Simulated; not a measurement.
## Single-point calculation of TiO₂ (part 1 of 2)

TiO₂ (slab, 24 atoms in the cell), computed with DFT PBEsol, scalar-relativistic, plane waves, PAW, no spin polarisation.

The structure derives from an entry of the Crystallography Open Database. Figures and captions count atoms from 1; the log counts them from 0 in places.

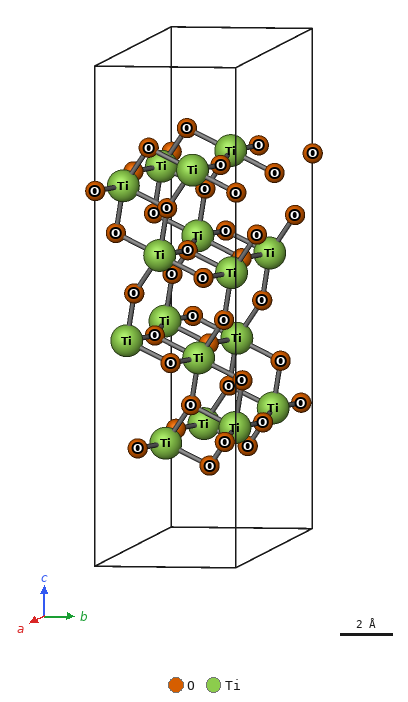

**Figure 1.** The input geometry (ball-and-stick view of the 2 × 1 repeat of the cell, with the vacuum cut short, seen slightly off an axis). Near neighbours in the crystal (not all of them lie inside the picture): O has 2 Ti at 1.93 to 1.98 Å; Ti has 5 O at 1.93 to 1.98 Å; O has 3 Ti at 1.93 to 1.98 Å; Ti has 6 O at 1.93 to 1.98 Å.

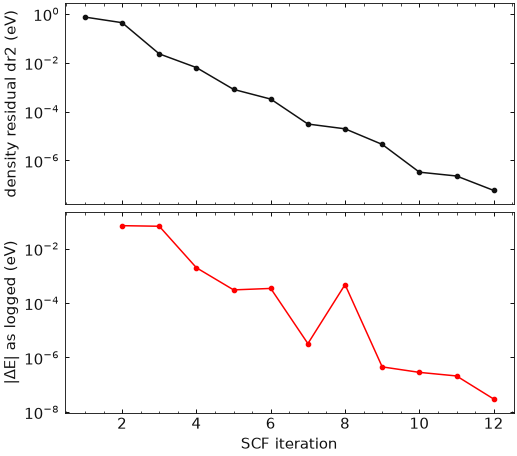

**Figure 2.** Convergence of the self-consistent field: density residual dr2 and size of the energy change against the SCF iteration. The residual falls at every step.

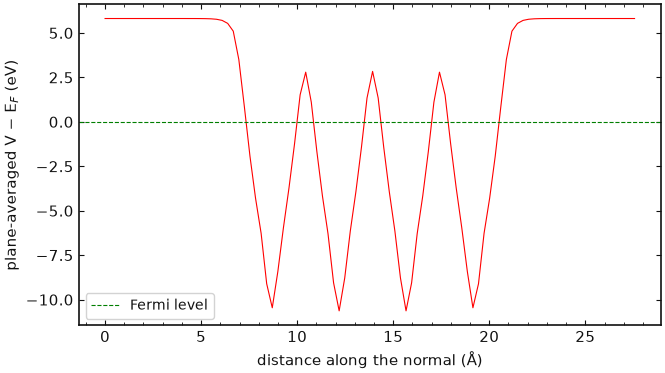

**Figure 3.** Plane average of the electrostatic potential energy of an electron across the cell, from the Fermi level. The vacuum level lies 5.81 eV above the Fermi level.

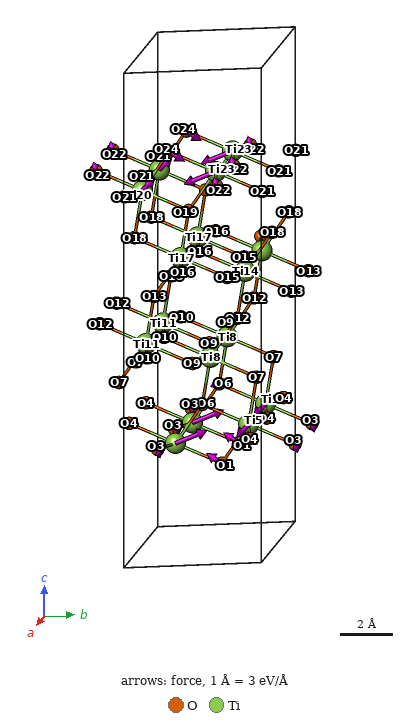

**Figure 4.** Forces on the atoms as pink arrows (ball-and-stick view of the 2 × 1 repeat of the cell, with the vacuum cut short, seen slightly off an axis; bonded neighbours outside the cell are drawn too; atoms are numbered from 1 in the order of the input); the smallest are left out. The largest act on Ti2, Ti23 (4.19 eV/Å); Ti5, Ti20 (2.29 eV/Å); O1, O24 (2.21 eV/Å). The geometry is not a stationary point of this energy.

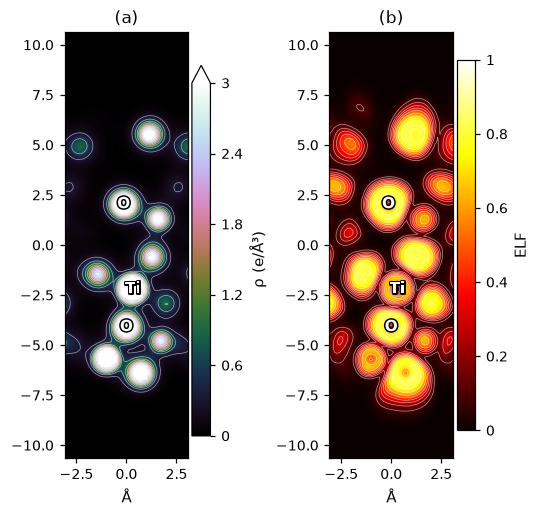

**Figure 5.** (a) valence charge density (pseudo); (b) electron localisation function on the (100) plane of the calculation cell, a cut from vacuum to vacuum. The plane passes through O and Ti nuclei. Ti–O (1.93 Å): ρ is about 0.75 e/Å³ halfway; the ELF is about 0.20 at the midpoint. The density dies away to nearly zero in the vacuum. The strong features right at Ti lie inside the PAW spheres (semicore, d or f shells) and say nothing about bonding. In a PAW calculation such maps are meaningful between the atoms, not at the nuclei.

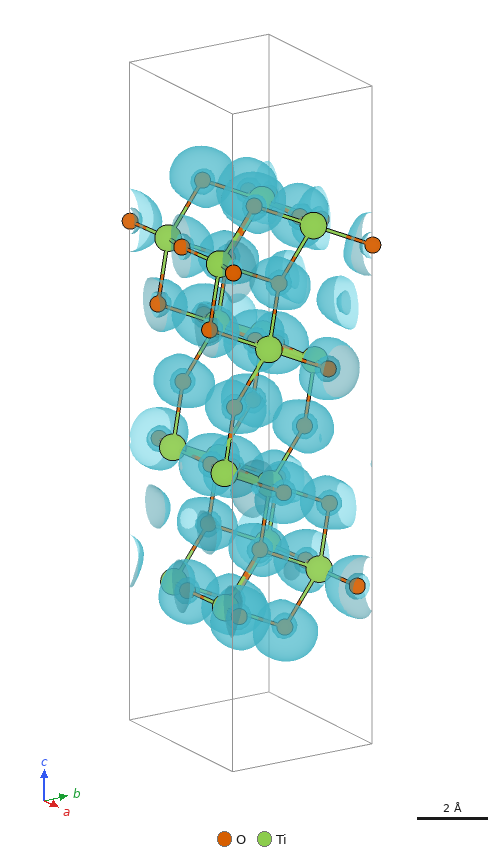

**Figure 6.** Isosurface of the electron localisation function at 0.7 (cyan), seen slightly off an axis. Only the valence region is drawn (cores and ρ < 0.01 e/Å³ removed). Sticks mark near contacts. Counts are for one cell; the picture repeats the cell along the surface. Along the contacts the grid gives the following. Ti–O (1.93 Å): the ELF is about 0.25 at the midpoint. Ti–O (1.98 Å): the ELF is about 0.20 at the midpoint.

The input and output of the run follow.

The input:
```yaml
crystal:
  lattice:
    - [3.7697832595, 0.0, 0.0]
    - [-1.8848916298, 5.1343662475, 0.0]
    - [0.0, 0.0, 27.8517488464]
  atoms:
    - { symbol: O, position: [0.3143305433, 0.6286610866, 0.2692829108] }
    - { symbol: Ti, position: [0.1347718166, 0.2695436331, 0.2954108466] }
    - { symbol: O, position: [0.5980234974, 0.1960469949, 0.3007581652] }
    - { symbol: O, position: [0.9552130898, 0.9104261797, 0.3215387823] }
    - { symbol: Ti, position: [0.4184647707, 0.8369295414, 0.3268861009] }
    - { symbol: O, position: [0.238906044, 0.4778120879, 0.3530140367] }
    - { symbol: O, position: [0.4491023599, 0.8982047197, 0.3951839283] }
    - { symbol: Ti, position: [0.2695436331, 0.5390872663, 0.4213118641] }
    - { symbol: O, position: [0.732795314, 0.465590628, 0.4266591827] }
    - { symbol: O, position: [0.0899849064, 0.1799698128, 0.4474397998] }
    - { symbol: Ti, position: [0.5532365873, 0.1064731745, 0.4527871184] }
    - { symbol: O, position: [0.3736778605, 0.7473557211, 0.4789150542] }
    - { symbol: O, position: [0.5838741764, 0.1677483528, 0.5210849458] }
    - { symbol: Ti, position: [0.4043154497, 0.8086308994, 0.5472128816] }
    - { symbol: O, position: [0.8675671306, 0.7351342611, 0.5525602002] }
    - { symbol: O, position: [0.224756723, 0.4495134459, 0.5733408173] }
    - { symbol: Ti, position: [0.6880084038, 0.3760168077, 0.5786881359] }
    - { symbol: O, position: [0.5084496771, 0.0168993542, 0.6048160717] }
    - { symbol: O, position: [0.718645993, 0.437291986, 0.6469859633] }
    - { symbol: Ti, position: [0.5390872663, 0.0781745325, 0.6731138991] }
    - { symbol: O, position: [0.0023389471, 0.0046778943, 0.6784612177] }
    - { symbol: O, position: [0.3595285395, 0.719057079, 0.6992418348] }
    - { symbol: Ti, position: [0.8227802204, 0.6455604408, 0.7045891534] }
    - { symbol: O, position: [0.6432214937, 0.2864429873, 0.7307170892] }
basis:
  ecutwfc: 420
kpoints:
  mp_grid: { grid: [8, 5, 1] }
hamiltonian:
  xc: pbesol
scf:
  occupations: { method: gaussian, width: 0.05 }
output:
  forces: true
  stress: true
  eigenvalues: true
  write_density: true
  write_potential: true
  elf: true
  volumetric_format: npy
efield:
  axis: 3
  dipole_correction: true
```

Run as:
```bash
dft run input.yaml --threads 2 --pin off --max-ram 5120MiB --backend cpu --events-out ev --progress --plain --runs-dir out
```

The program's output:
```
Warning: crystal.symmetry: narrowed to the stabiliser of the k-point mesh — unitary ops 2 → 1; excluded 1 operation that carries a point of the 8×5×1 mesh (shift [0, 0, 0]) off the mesh (the run samples exactly the mesh kpoints.mp_grid names, as under crystal.symmetry.detect: false, and its converged state has the mesh's symmetry, not the crystal's; ε∞, the Born charges and the force constants of a linear response (`dielectric:` by the response, `phonons.method: dfpt`) are averaged over those of the crystal's operations that the state keeps within a tolerance, where `mesh_tensors`, `unaveraged_element` or `gamma_mean_max_change_ev_ang2` stands beside them; a row that `dielectric.field_direction` solves alone is averaged likewise, with nothing beside; a Γ-centred mesh of equal divisions is mapped onto itself by every operation and keeps the whole group, as does a half-shifted one under kpoints.further_shifts: images)
Engine: dft, x86_64-unknown-linux-gnu
Pseudopotentials: kind: paw
Pseudopotential: O, paw, valence charge 6, recommended cutoff 420 eV (normal), O.paw
Pseudopotential: Ti, paw, valence charge 12, recommended cutoff 420 eV (normal), Ti.paw
Functional definition: PBEsol
  exchange = pbesol_x
  correlation = pbesol_c
Crystal: 24 atoms, lattice volume = 539.083 Å³
Basis set: ecut = 420 eV, 10527 PW (Γ), exchange–correlation on 54×80×384 points (8 copies of the dense FFT grid, shifted against one another)
Bands: 120, of which v1, the nominal top of the filled ones, is band 96 counted from 1 (95 counted from 0)
Symmetry: 1 space group operations
k-points: 21 of 40 (time reversal used)
Non-local potential: O, projectors of the file, l = 0: 2, l = 1: 2, l = 2: 1
Non-local potential: Ti, projectors of the file, l = 0: 3, l = 1: 2, l = 2: 3, l = 3: 1
PAW form: soft (Blöchl's): semilocal exchange-correlation on the pseudo side does not see the compensation charge
PAW frozen core: O, regenerated for the run's functional, and the local potential with it (the file was generated under x = pbe(κ = 0.804, μ = 0.2195149727645171), c = pbe(β = 0.06672455060314922))
PAW frozen core: Ti, regenerated for the run's functional, and the local potential with it (the file was generated under x = pbe(κ = 0.804, μ = 0.2195149727645171), c = pbe(β = 0.06672455060314922))
PAW one-centre angular grid: O, 110 points (default); XC on 64 Gauss nodes
PAW one-centre angular grid: Ti, 590 points (default); XC on 64 Gauss nodes
Initial density: superposition of atomic densities (neutral atoms: chi_scale 0, normalization atom), corrected by the library's trained network
Initial wavefunctions: pseudopotential atomic-orbital guess
Functional: x = pbesol(κ = 0.804, μ = 0.12345679012345678), c = pbesol(β = 0.046)
```

Run time: the PBEsol single point behind this (24 atoms in its input) needed 2.8 min of wall time on 2 threads of Intel Xeon at 2.7 GHz, with a peak memory of 1.6 GiB. The host was shared, and the program was a development build.
